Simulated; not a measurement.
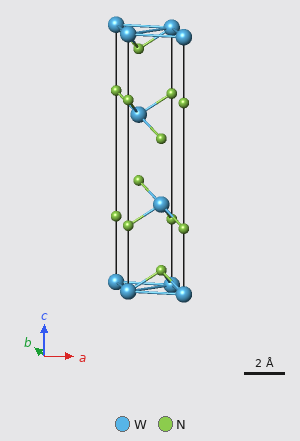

Phonons of solid WN2, at the zone centre. The picture is a ball-and-stick view of the conventional cell (3 times the calculation's cell), seen slightly off an axis. Lengths and directions refer to the drawn axes.

Method: DFT LDA+D3(BJ), scalar-relativistic, plane waves, PAW. Settings: plane-wave cutoff 420 eV; k-point mesh 12 × 12 × 12; occupations gaussian; smearing width 0.01 eV; no spin polarisation.

List the optical modes.

Answer. The calculation's cell holds 3 atoms, so there are 6 optical modes, in 4 levels. The optical modes span E_u + A₂u + E_g + A₁g. One level is unstable (imaginary frequency).

```tsv
level	symmetry	frequency (cm⁻¹)	activity
1	E_u	268i	infrared-active
2	A₂u	462	infrared-active
3	E_g	627	Raman-active
4	A₁g	703	Raman-active
```

In this calculation the crystal has no gap, so free carriers would screen its infrared response.

The modes drawn as arrows (one member of each degenerate set):

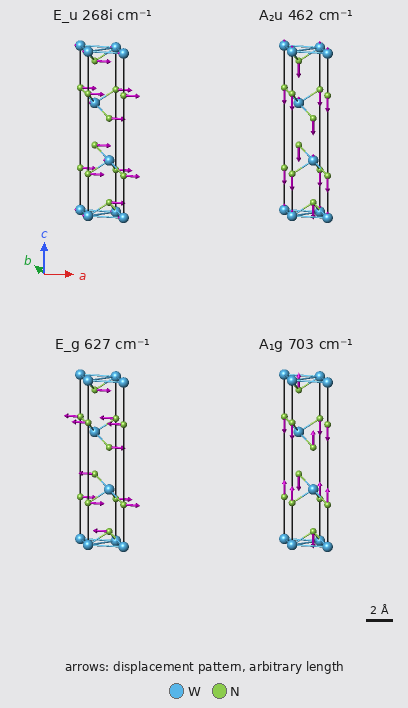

Timing: the LDA+D3(BJ) phonon run behind this took 89 s of wall time on one thread of Intel Xeon Platinum 8488C (Sapphire Rapids), with a peak memory of 1.1 GiB. The host was shared, so the time is rough. The program was a development build.
